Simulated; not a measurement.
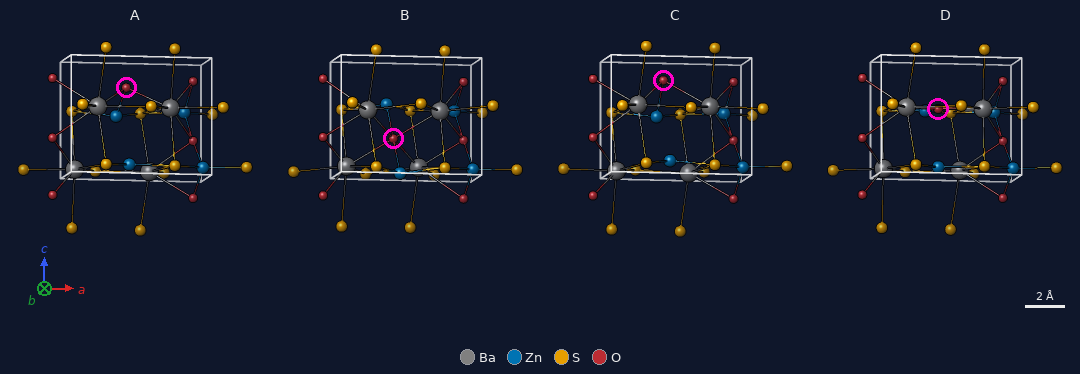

4 geometries from a converged minimum-energy path of a defect cell of composition Ba$_{4}$Zn$_{4}$S$_{4}$O$_{3}$ with an O vacancy (15 atoms in the cell), shuffled. Style: ball-and-stick. Shown: the simulation cell (origin moved), from a free direction. The moving atom is ringed, with any periodic copies. Bonds to atoms that aren't drawn are left out.

These are results of DFT, PAW plane waves, PBE, not measurements. Set-up: plane-wave cutoff 420 eV; k-point mesh 2 × 2 × 2; cold smearing 0.117 eV; 5 movable images; climbing image; force threshold 0.05 eV/Å; iteration limit 40.

Q: Which frame is the top of the path?

A: D. In order along the path, whose images run from 0 to 6: B (image 0, 0.00 eV), D (image 3, +1.34 eV), A (image 5, +0.24 eV), C (image 6, 0.00 eV). It is a vacancy jump: a nearby atom moves into the empty site and leaves its own site empty. An O atom travels furthest, 3.05 Å from end to end, along +c, on a path that bends up to 0.55 Å away from the straight line. At the highest image its nearest neighbour (Zn) is 1.83 Å away, against 2.09 Å at the start, and the surrounding atoms stand up to 0.31 Å off the mean of their end positions.

Limits of the set-up: the periodic images lie only 6.1 Å apart, so the values are limited by the cell's size.

Cost: the run behind this (15 atoms in its input) took 12 min of wall time on 4 threads of Arm Neoverse N1. The command was `dft run input.yaml --threads 4 --pin off --max-ram 8192MiB --backend cpu --events-out ev --progress --plain --runs-dir out`. The host was shared, and the program was a development build.
